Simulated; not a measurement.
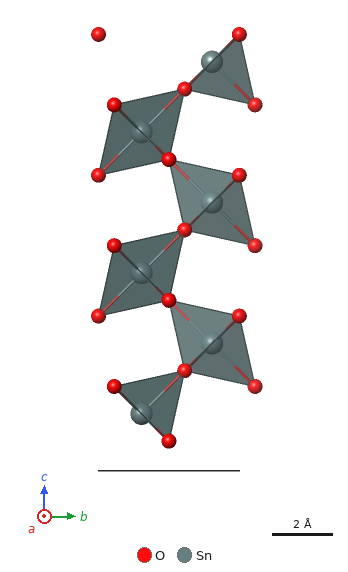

This is the input geometry for a relaxation of a slab of composition SnO$_{2}$ (cut from the P4_2/mnm phase). A polyhedral model of the 2 × 1 repeat of the cell, outlined in the plane, without the vacuum (origin shifted), seen along the a axis.

Case: (0 1 0) slab, atoms relaxed. The slab is the (0 1 0) face of SnO2.

The calculation used DFT r2SCAN, scalar-relativistic, plane waves, PAW.

Input file:
```yaml
crystal:
  lattice:
    - [3.2007107582, 0.0, 0.0]
    - [0.0, 4.7598181121, 0.0]
    - [0.0, 0.0, 28.7474440778]
  atoms:
    - { symbol: O, position: [0.0, 0.6941376429, 0.260892759] }
    - { symbol: Sn, position: [0.5, 0.5, 0.2930225727] }
    - { symbol: O, position: [0.0, 0.3058623571, 0.3251523864] }
    - { symbol: O, position: [0.5, 0.8058623571, 0.3436837299] }
    - { symbol: Sn, position: [0.0, 0.0, 0.3758135436] }
    - { symbol: O, position: [0.5, 0.1941376429, 0.4079433573] }
    - { symbol: O, position: [0.0, 0.6941376429, 0.4264747009] }
    - { symbol: Sn, position: [0.5, 0.5, 0.4586045145] }
    - { symbol: O, position: [0.0, 0.3058623571, 0.4907343282] }
    - { symbol: O, position: [0.5, 0.8058623571, 0.5092656718] }
    - { symbol: Sn, position: [0.0, 0.0, 0.5413954855] }
    - { symbol: O, position: [0.5, 0.1941376429, 0.5735252991] }
    - { symbol: O, position: [0.0, 0.6941376429, 0.5920566427] }
    - { symbol: Sn, position: [0.5, 0.5, 0.6241864564] }
    - { symbol: O, position: [0.0, 0.3058623571, 0.6563162701] }
    - { symbol: O, position: [0.5, 0.8058623571, 0.6748476136] }
    - { symbol: Sn, position: [0.0, 0.0, 0.7069774273] }
    - { symbol: O, position: [0.5, 0.1941376429, 0.739107241] }
basis:
  ecutwfc: 500
kpoints:
  mp_grid: { grid: [8, 6, 1] }
hamiltonian:
  xc: r2scan
scf:
  occupations: { method: gaussian, width: 0.05 }
output:
  forces: true
  eigenvalues: true
  write_density: true
  write_potential: true
  elf: true
  volumetric_format: npy
relax:
  adjacent_minimum: "off"
  f_tol: 0.02
  max_steps: 60
efield:
  axis: 3
  dipole_correction: true
  ramp_width: 0.04
```

Command:
```bash
dft run input.yaml --threads 2 --pin off --max-ram 5120MiB --backend cpu --events-out ev --progress --plain --runs-dir out
```

> What does the optimiser find from here?

The energy falls by 0.600 eV per cell of the calculation in 4 geometry steps. The largest force component goes from 2.5 to 0.013 eV/Å. The largest moves relative to the layer's centre, 0.27 Å, are those of O1 and O18. O1 goes at 58° to the normal (−c side). Largest moves by element: O 0.27 Å, Sn 0.10 Å. The cell doesn't change. Some distances before and after: O1–Sn2 2.066 → 1.998 Å, O16–Sn17 2.066 → 2.129 Å, O15–Sn17 2.059 → 2.026 Å, O3–Sn5 2.059 → 2.039 Å. Bond angles that change, for instance: O1–Sn2–O3 180.0° → 165.5°, O1–Sn2–O4 90.0° → 100.8°, Sn2–O1–Sn2 101.5° → 106.4°. The run took 16 min on 2 threads of Intel(R) Xeon(R) Processor @ 2.50GHz (Skylake/Cascade Lake), on a shared host, peak memory 2.2 GiB.

After the run, drawn alike:

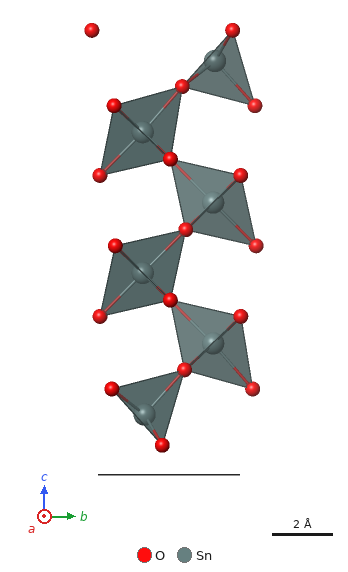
